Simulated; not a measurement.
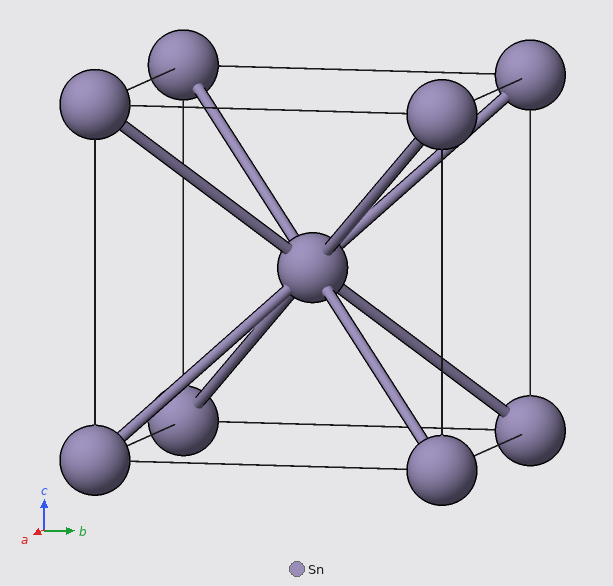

Shown here is a ball-and-stick view of the crystal, taken slightly off an axis. The parallelepiped is the conventional unit cell.

Q: What is the cell content?

A: 2 (tin), counting shared atoms by their share.

Q: State the lattice type.

A: Body-centred cubic.

Q: What space-group symmetry does the structure have?

A: Im-3m (No. 229), with Sn on 2a.

Q: What is the name of this structure type?

A: Body-centred cubic (W type).

Q: To which atoms is each Sn bonded?

A: Each Sn has eight Sn in a cubic arrangement.

Q: In how many dimensions do the bonds extend?

A: The bonds build a three-dimensional framework.

The model was built from a structure listed in the Materials Project. The cell was then strained or its atoms displaced on purpose. It was run through an electronic-structure code as a DFT input.

Run time: the PBE single point behind this needed 4.1 s of wall time on one thread (processor not recorded). Launch command: `dft run input.yaml --threads 1 --pin off --max-ram 1331MiB --backend cpu --events-out ev --progress --plain --runs-dir out`. The program was a development build.
